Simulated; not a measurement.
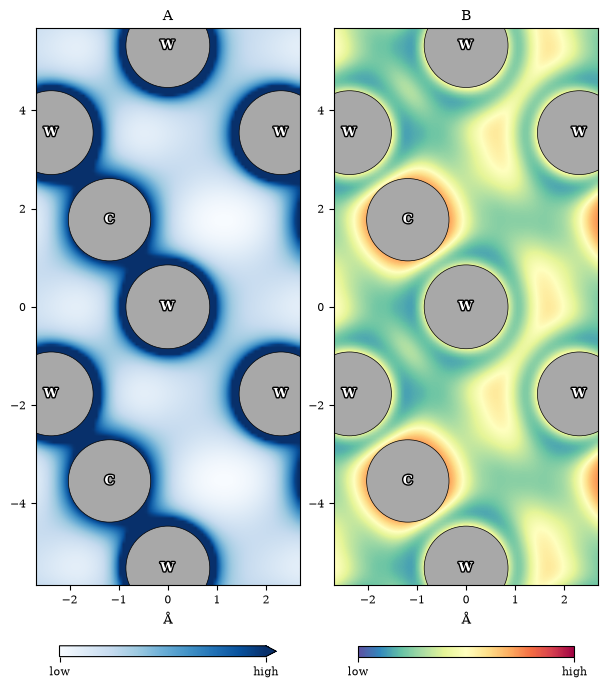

W2C: 2 fields on the (110) plane of the conventional cell, with unlabelled colour scales. Grey discs cover the atomic cores.

Space group P-3m1; a cell that goes back to a database of computed crystals (as listed there, or changed since), not necessarily the ambient phase; computed pressure about −15 GPa in this cell.

Level of theory: Kohn-Sham DFT of a periodic cell, LDA, built-in PAW.

Q: Match the panels to the quantities (electron localisation function and valence pseudo-density).

A: Panel A: valence pseudo-density. Panel B: electron localisation function. From the grid: W–C (2.13 Å): the density is about 0.74 e/Å³ at the midpoint; the ELF peaks at about 0.75 in the valence shell of C, 0.6 Å from its nucleus, and is about 0.30 at the midpoint. W–W (2.91 Å): ρ is about 0.33 e/Å³ halfway; the ELF is about 0.45 at the midpoint.

Timing: a run of the LDA single point behind this (3 atoms in its input) took 3.7 s (wall time) on one thread of Intel Xeon at 2.3 GHz, with a peak memory of 0.38 GiB. The host was shared, so the time is rough. The program was a development build.
